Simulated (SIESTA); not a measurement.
# A series of single points on Al2O3

System: Al2O3 (P-3m1, 5 atoms in the cell).
Method: Kohn-Sham DFT of a periodic cell, LDA, PseudoDojo 0.4 standard, converted to PSML, no spin polarisation (SIESTA 5.4.2).

The 7 runs differ only in the geometry, by an even scaling of the cell at fixed fractional positions. The structure derives from a Materials Project entry.

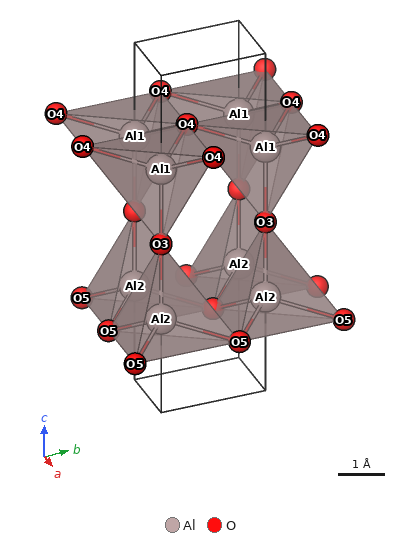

Figure 1. The structure of run 4 (polyhedral view of the cell of the calculation, seen slightly off an axis; polyhedra are completed across the faces of the cell; atoms are numbered from 1 in the order of the input). An atom can appear more than once, as a periodic image.

### Input of run 4
```
SystemName                      Al2O3
SystemLabel                     Al2O3
NumberOfSpecies                 2
NumberOfAtoms                   5
%block ChemicalSpeciesLabel
  1  13 Al
  2   8 O
%endblock ChemicalSpeciesLabel

LatticeConstant                 1.0 Ang
%block LatticeVectors
     3.0174825440     0.0000000000     0.0000000000
    -1.5087412720     2.6132165386     0.0000000000
     0.0000000000     0.0000000000     7.5746360022
%endblock LatticeVectors
AtomicCoordinatesFormat         Fractional
%block AtomicCoordinatesAndAtomicSpecies
     0.0000000000     0.0000000000     0.7220490000  1  Al
     0.0000000000     0.0000000000     0.2779510000  1  Al
     0.0000000000     0.0000000000     0.5000000000  2  O
     0.6666666667     0.3333333333     0.8005460000  2  O
     0.3333333333     0.6666666667     0.1994540000  2  O
%endblock AtomicCoordinatesAndAtomicSpecies

%block kgrid.MonkhorstPack
    8   0   0  0.0
    0   8   0  0.0
    0   0   3  0.0
%endblock kgrid.MonkhorstPack
XC.Functional                   LDA
XC.Authors                      PW92
PAO.BasisSize                   DZP
PAO.EnergyShift                 0.003 Ry
Mesh.Cutoff                     800 Ry
OccupationFunction              FD
ElectronicTemperature           0.05 eV
MaxSCFIterations                120
SCF.MustConverge                false
SCF.Mixer.Method                Pulay
SCF.Mixer.Weight                0.25
SCF.Mixer.History               8
SCF.DM.Tolerance                5.0e-05
SCF.H.Tolerance                 1.0e-03 eV
WriteForces                     true
Charge.Mulliken                 end
```

Command:
```bash
siesta < Al2O3.fdf > Al2O3.out 2>&1
```

Lattice vectors (Å) and fractional positions of run 4:
```
   3.017483    0.000000    0.000000
  -1.508741    2.613217    0.000000
   0.000000    0.000000    7.574636
Al  0.000000  0.000000  0.722049
Al  0.000000  0.000000  0.277951
O   0.000000  0.000000  0.500000
O   0.666667  0.333333  0.800546
O   0.333333  0.666667  0.199454
```

Run 3 differs from it as follows:
```diff
-     3.0174825440     0.0000000000     0.0000000000
-    -1.5087412720     2.6132165386     0.0000000000
-     0.0000000000     0.0000000000     7.5746360022
+     2.9972303731     0.0000000000     0.0000000000
+    -1.4986151865     2.5956776441     0.0000000000
+     0.0000000000     0.0000000000     7.5237979872
```

### Results, with one run withheld

| run | volume per atom (Å³) | free energy per atom, from the lowest run given (meV) | pressure (GPa) | gap on the mesh (eV) |
| --- | --- | --- | --- | --- |
| 1 | 11.229 | 0.92 | 2.50 | 2.61 |
| 2 | 11.468 | 0.00 | −1.16 | 2.45 |
| 3 | 11.707 | ? | ? | ? |
| 4 | 11.946 | 13.09 | −7.36 | 2.14 |
| 5 | 12.185 | 26.11 | −10.00 | 2.00 |
| 6 | 12.424 | 42.82 | −12.35 | 1.86 |
| 7 | 12.662 | 62.86 | −14.46 | 1.72 |

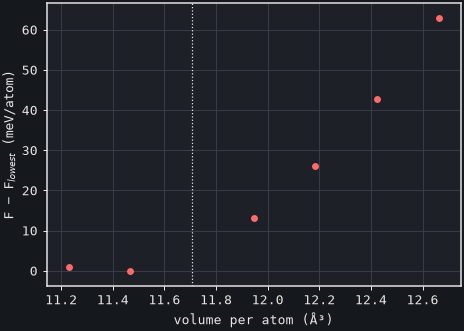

Figure 2. Free energy per atom of the runs given; the dotted line marks run 3.

Fit the runs given and predict run 3.

A cubic polynomial in V^(−2/3) (the Birch–Murnaghan form), fitted to the 6 runs given, misses them by at most 0.02 meV per atom. With x = V^(−2/3) − 0.19113 Å⁻², it reads F = 14.099 − 4470.7 x + 3.4673e+05 x² + 85780 x³ (meV per atom). At run 3 it gives 4.24 meV per atom, and the run itself gives 4.23. The slope of the fit gives a pressure −dF/dV of −4.44 GPa there, and the run prints −4.44 GPa. The fit has its minimum at 11.388 Å³ per atom, where V d²F/dV² gives 170 GPa. Cell shape and fractional positions are held, so this is the stiffness under even scaling; the relaxed bulk modulus wasn't computed and can be far lower in a crystal of layers, chains or molecules like this one. The gap on the mesh goes, without turning, from 2.61 eV in run 1 to 1.72 eV in run 7; run 3 has 2.29 eV. These are gaps of this functional on this mesh, which can miss the band edges; they aren't the measured gap.

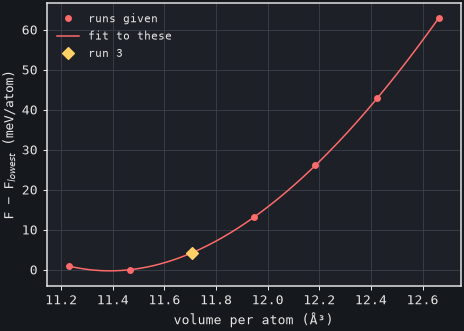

Figure 3. The fit and the withheld run.

### Some lines of the output (run 3)
```
[...]
outcell: Cell volume (Ang**3)        :     58.5340
stepf: Fermi-Dirac step function
siesta: Etot    =     -1476.217120
siesta: FreeEng =     -1476.217120
        iscf     Eharris(eV)        E_KS(eV)     FreeEng(eV)     dDmax    Ef(eV) dHmax(eV)
siesta: E_KS(eV) =            -1482.5867
siesta: E_KS - E_eggbox =     -1482.5867
siesta: Etot    =     -1482.586727
siesta: FreeEng =     -1482.586727
siesta:         Fermi =      -6.533459
siesta: Cell volume =         58.533974 Ang**3
    Orbital volume contribution        =           4.495175 eV
```

Notes: Points of doubt noted for this run: mulliken charges mean little with such far-reaching orbitals. With a small basis of atomic orbitals these values can differ much from converged plane-wave results.

Run times: 7 timed runs behind this (LDA single point; inputs of 5 atoms) took 2.5 to 2.9 min of wall time each (median 2.7 min), on one thread of Arm Neoverse V1. The hosts were shared with other jobs, which can slow a run.
